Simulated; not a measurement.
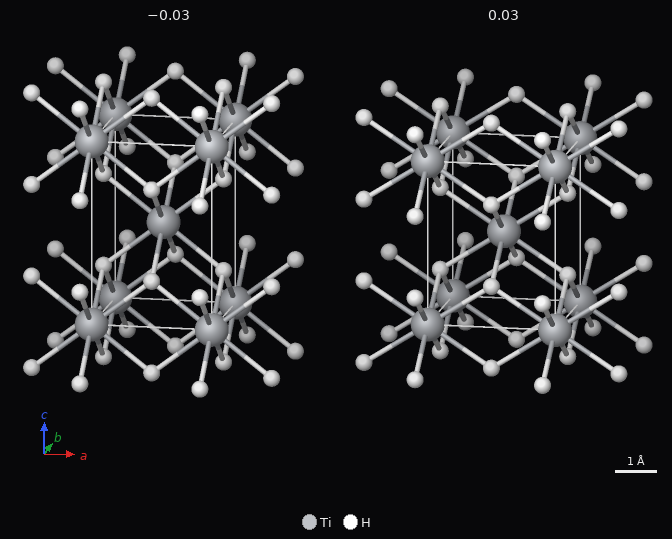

A crystal of TiH₂ (set up in Fm-3m), under biaxial strain in the a–b plane (c relaxed, atoms fixed by symmetry), with energies (extrapolated to zero smearing) counted from the relaxed crystal, which is the row at zero; the cubic crystal is set up in a tetragonal cell with a = a(cubic)/√2 and c = a(cubic). The picture shows the first and the last member. Style: ball-and-stick. Shown: the cell of the calculation, slightly off an axis.

Computed with an electronic-structure code: DFT PBEsol, scalar-relativistic, plane waves, PAW. Settings: plane-wave cutoff 420 eV; k-point mesh 12 × 12 × 8; occupations gaussian; smearing width 0.1 eV; no spin polarisation; force threshold 0.008 eV/Å.

| strain | energy (meV/atom) | a (Å) | c (Å) |
| --- | --- | --- | --- |
| −0.03 | −1.14 | 3.001 | 4.612 |
| −0.02 | −1.44 | 3.032 | 4.549 |
| −0.01 | −0.76 | 3.063 | 4.476 |
| 0.0 | 0.00 | 3.094 | 4.376 |
| 0.01 | −0.84 | 3.125 | 4.266 |
| 0.02 | ? | ? | ? |
| 0.03 | −2.65 | 3.187 | 4.113 |

Question: Estimate the missing row from the others, and compare with the calculation.

Answer: A parabola through three neighbouring rows (0.0, 0.01, 0.03) gives, with Lagrange weights, (−0.3333)(0.00) + (1.0000)(−0.84) + (0.3333)(−2.65) = −1.72 meV/atom. The calculation gives −2.14 meV/atom (a = 3.156 Å, c = 4.181 Å). The estimate is 0.42 meV/atom too high. Both neighbours of the unstrained cell lie lower, so it is unstable to this strain at this level. From the first member to the last: Ti–Ti 3.001 → 3.187 Å, Ti–Ti 3.134 → 3.051 Å.

The whole series:

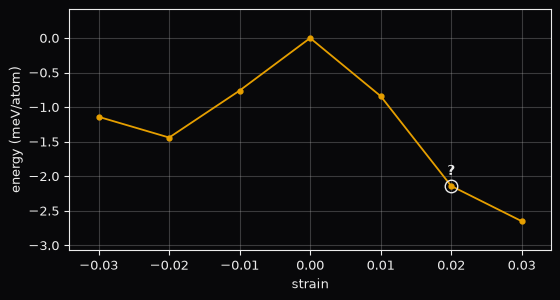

Wall-clock times with 6 atoms in the input, where recorded: PBEsol single point, 4.7 s; PBEsol cell relaxation (6 runs), 15 to 31 s each. They ran on one thread (processor not recorded). Each time covers all that its run computed. The program was a development build.
